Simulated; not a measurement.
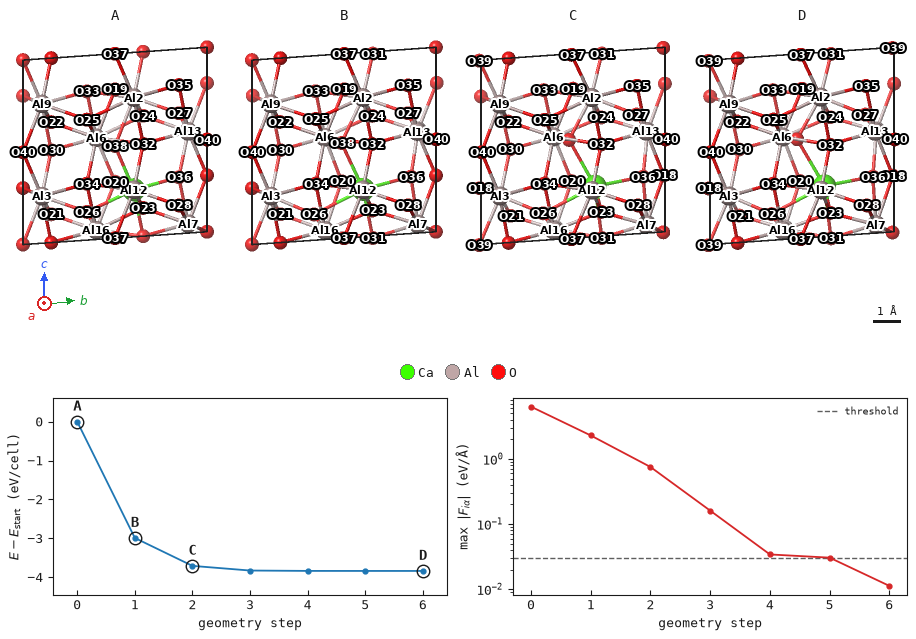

Frames of a relaxation of a defect cell of composition CaAl15O24, marked on the history of the run. Style: ball-and-stick. Shown: the cell of the calculation (origin shifted), along the a axis.

Level of theory: DFT PBE, scalar-relativistic, plane waves, PAW. Settings: plane-wave cutoff 420 eV; k-point mesh 2 × 2 × 2; occupations gaussian; smearing width 0.02 eV; mesh shifted by (0.5, 0.5, 0.5); collinear spin; atoms relaxed in a fixed cell; force threshold 0.03 eV/Å; at most 40 steps.

Question: What happens along the run?

Answer: Over 6 geometry steps the energy falls by 3.840 eV per cell of the calculation. Largest force component: 6.3 eV/Å at the start, 0.011 eV/Å at the end. The largest moves, 0.32 Å, are those of O atoms. Largest moves by element: O 0.32 Å, Ca 0.26 Å, Al 0.08 Å. The cell doesn't change. Near-neighbour distances that change, for instance: Ca–O 1.991 → 2.290 Å, Ca–O 1.874 → 2.085 Å, Al–Ca 2.681 → 2.857 Å, Al–O 1.991 → 1.860 Å. Bond angles that change, for instance: O–Ca–O 164.2° → 150.3°, Ca–O–Al 132.2° → 119.4°, Al–O–Al 132.2° → 145.0°. From step 0 to 1: O atoms move most (0.15 Å), energy −2.991 eV per cell of the calculation. From step 1 to 2: the Ca atom moves most (0.20 Å), energy −0.718 eV per cell of the calculation. From step 2 to 6: O atoms move most (0.05 Å), energy −0.130 eV per cell of the calculation.

```
step  E − E(0), meV/atom  largest force component, eV/Å
   0                0.00                         6.3461
   1              -74.79                         2.2954
   2              -92.74                         0.7528
   3              -95.73                         0.1608
   4              -95.97                         0.0342
   5              -95.99                         0.0305
   6              -95.99                         0.0112
```

Limits of the set-up: the periodic images lie only 7.1 Å apart, so the values are limited by the cell's size.

Run time: the PBE relaxation behind this (40 atoms in its input) took 45 s on 8 threads of Arm Neoverse V1, with a peak memory of 1.2 GiB. The command was `dft run input.yaml --threads 8 --pin off --max-ram 16384MiB --backend cpu --events-out ev --progress --plain --runs-dir out`. The host was shared with other jobs. The program was a development build.
